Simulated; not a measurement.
# Energy of TiB along a shift of atoms along one path

System: TiB (R3m, 2 atoms in the cell).
Method: DFT r2SCAN, scalar-relativistic, plane waves, PAW, no spin polarisation.

The 9 runs differ only in the geometry, by a shift of atoms along one path in a fixed cell. The shift s is measured from run 5: Ti1 moves along the Cartesian direction (0.58, −0.58, −0.58). The structure derives from an entry of the Crystallography Open Database.

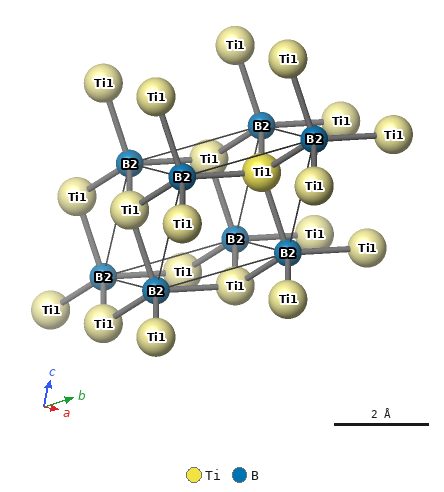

Figure 1. The structure of run 5 (ball-and-stick view of the cell of the calculation, seen slightly off an axis; neighbours outside the cell are drawn fainter; atoms are numbered from 1 in the order of the input). An atom can appear more than once, as a periodic image.

**Input of run 5**
```yaml
crystal:
  lattice:
    - [0.0, 2.101, 2.101]
    - [2.101, 0.0, 2.101]
    - [2.101, 2.101, 0.0]
  atoms:
    - { symbol: Ti, position: [0.7293901617, 0.7568699461, 0.7568699461] }
    - { symbol: B, position: [0.0, 0.0, 0.0] }
basis:
  ecutwfc: 500
kpoints:
  mp_grid: { grid: [20, 20, 20] }
hamiltonian:
  xc: r2scan
scf:
  occupations: { method: gaussian, width: 0.15 }
output:
  forces: true
  stress: true
  eigenvalues: true
```

Command:
```bash
dft run input.yaml --threads 1 --pin off --max-ram 2560MiB --backend cpu --events-out ev --progress --plain --runs-dir out
```

Run 3 differs from it as follows:
```diff
-    - { symbol: Ti, position: [0.7293901617, 0.7568699461, 0.7568699461] }
+    - { symbol: Ti, position: [0.7912196765, 0.7362601078, 0.7362601078] }
```

**Results, with one run withheld**

| run | shift s of Ti1 (Å) | free energy per atom, from the lowest run given (meV) | pressure (GPa) | force along the path (eV/Å) |
| --- | --- | --- | --- | --- |
| 1 | −0.2500 | 138.08 | 122.12 | 2.365 |
| 2 | −0.2000 | 81.52 | 121.77 | 2.123 |
| 3 | −0.1500 | ? | ? | ? |
| 4 | −0.1000 | 0.00 | 121.19 | 0.973 |
| 5 | 0.0000 | 1.91 | 121.21 | −1.204 |
| 6 | 0.0500 | 49.46 | 121.58 | −2.636 |
| 7 | 0.1000 | 135.55 | 122.18 | −4.289 |
| 8 | 0.1250 | 194.83 | 122.56 | −5.206 |
| 9 | 0.1500 | 266.00 | 122.99 | −6.192 |

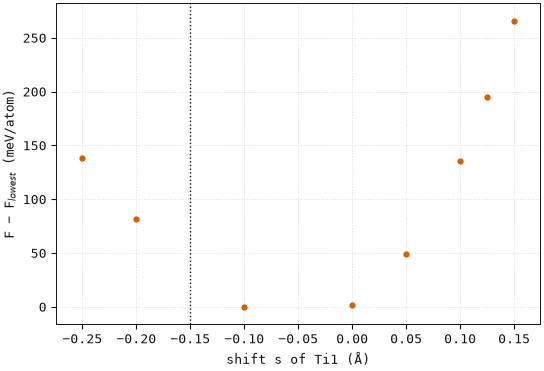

Figure 2. Free energy per atom of the runs given; the dotted line marks run 3.

Estimate the energy of run 3 from the others.

A cubic polynomial in the coordinate, fitted to the 8 runs given, misses them by at most 0.22 meV per atom. With x = s + 0.0156, it reads F = −5.6175 + 397.92 x + 6185.6 x² + 7979.6 x³ (meV per atom). At run 3 it gives 33.26 meV per atom, and the run itself gives 33.66. The slope of the fit gives a force −dF/ds of 1.665 eV/Å along the path (summed over the atoms that move), and the printed forces give 1.671 eV/Å. The fit has its minimum at s = −0.0501 Å.

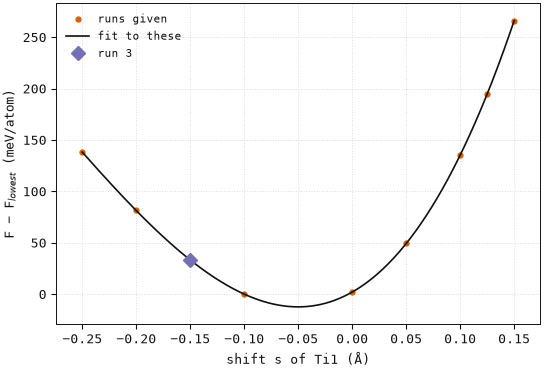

Figure 3. The fit and the withheld run.

**Output, shortened to warnings, some set-up lines, iterations and results (run 3)**
```
Basis set: ecut = 500 eV, 459 PW (Γ), exchange–correlation on 96×96×96 points (64 copies of the dense FFT grid, shifted against one another)
Symmetry: 6 space group operations
k-points: 781 of 8000 (time reversal used)
Initial density: superposition of atomic densities (neutral atoms: chi_scale 0, normalization atom), corrected by the library's trained network
[...]
SCF iter   1: F=—  HF=-2656.254301 eV  |F-HF|=—  |Δ(HF+E_count)|=         —  Δρ=1.02e-2  dr2=7.79e-3  dr2_τ=2.58e-1  ethr=1.77e-3  ⟨swp⟩=4.9  Hψ=47869  notcnv=0
SCF iter   2: F=—  HF=-2656.360618 eV  |F-HF|=—  |Δ(HF+E_count)|=   1.06e-1  Δρ=6.51e-3  dr2=4.13e-3  dr2_τ=3.61e-4  ethr=5.20e-5  ⟨swp⟩=2.0  Hψ=24591  notcnv=0  defer=153
SCF iter   3: F=—  HF=-2656.362820 eV  |F-HF|=—  |Δ(HF+E_count)|=   2.20e-3  Δρ=1.74e-3  dr2=2.67e-4  dr2_τ=2.25e-5  ethr=2.75e-5  ⟨swp⟩=2.2  Hψ=11817  notcnv=0  defer=153
SCF iter   4: F=—  HF=-2656.363163 eV  |F-HF|=—  |Δ(HF+E_count)|=   3.43e-4  Δρ=2.67e-4  dr2=7.74e-6  dr2_τ=9.59e-7  ethr=1.78e-6  ⟨swp⟩=2.5  Hψ=13689  notcnv=0  defer=153
SCF iter   5: F=—  HF=-2656.363178 eV  |F-HF|=—  |Δ(HF+E_count)|=   1.52e-5  Δρ=9.55e-5  dr2=1.07e-6  dr2_τ=8.95e-8  ethr=5.16e-8  ⟨swp⟩=2.0  Hψ=14284  notcnv=0  defer=153
SCF iter   6: F=—  HF=-2656.363181 eV  |F-HF|=—  |Δ(HF+E_count)|=   2.17e-6  Δρ=4.15e-5  dr2=3.05e-7  dr2_τ=1.74e-8  ethr=7.13e-9  ⟨swp⟩=2.4  Hψ=15323  notcnv=0  defer=153
SCF iter   7: F=—  HF=-2656.363181 eV  |F-HF|=—  |Δ(HF+E_count)|=   4.14e-8  Δρ=2.36e-5  dr2=1.13e-7  dr2_τ=7.64e-9  ethr=6.67e-10  ⟨swp⟩=6.5  Hψ=44361  notcnv=0
SCF iter   8: F=-2656.363181 eV  HF=-2656.363181 eV  |F-HF|=1.65e-9  |Δ(HF+E_count)|=   1.66e-8  Δρ=5.50e-6  dr2=6.54e-9  dr2_τ=5.84e-11  ethr=6.67e-10  ⟨swp⟩=4.1  Hψ=27212  …
SCF 1 converged in 8 iterations: F = -2656.363181 eV  dr2 = 6.54e-9
SCF converged after 8 iterations
Free energy (F): -2656.363181 eV
Harris-Foulkes:  -2656.363181 eV  (|F-HF|=1.65e-9)
Internal energy: -2656.352323 eV  (E = F + TS)
E sigma→0 (E₀):  -2656.357752 eV
Entropy (-TS):   -0.010858 eV (-5.429 meV/atom)
Fermi energy:    15.331450 eV
--- Per-component energies (eV) ---
  E_band       = -101.173017
  E_kinetic    = 343.893341
  E_local      = -798.639435  (includes V_loc(G=0)·N_el)
  E_nonlocal   = 26.288988
  E_hartree    = 344.165144
  E_xc         = -129.709430
  E_vxc        = -182.457623  (∫ρ·V_xc dr)
  E_paw        = -1141.694657  (= ΣΔE_a)
  E_vpaw       = -190.357875  (= ΣTr[D̂ρ^β])
  E_aug_tail   = 0.000101  (compensation charges beyond the density's cutoff)
  E_vtau       = 11.768330  (kinetic-family band-sum trace: ∫τ·v_τ [+ j·A + Jᵃ·Aᵃ] dr)
  E_ewald      = -1300.384476
  E_core_change = -0.271899  (= ΣΔE_core)
  E_smearing   = -0.010858  (= −TS)
  E_closure    = 0.000000  (closes the sum)
  Σ components = -2656.363181   (vs F -2656.363181, Δ=0.00e0)
--- Forces (eV/Å), atoms counted from 1 ---
  atom   1  Ti     0.96499016    -0.96499016    -0.96499016
  atom   2  B     -0.96498808     0.96498808     0.96498808
  max |Σ_I F_I| component: 2.08e-6 eV/Å
--- Stress (GPa, compression-positive) ---
      121.456642      15.228591      15.228591
       15.228591     121.456642     -15.228591
       15.228591     -15.228591     121.456642
  P = ⅓ Tr σ = 121.4566 GPa (1214.566 kbar)
```

Time and hardware: 9 timed runs behind this (r2SCAN single point; inputs of 2 atoms) needed 38 to 43 s of wall time each (median 39 s), on one thread of Arm Neoverse V1. The hosts were shared with other jobs. The program was a development build.
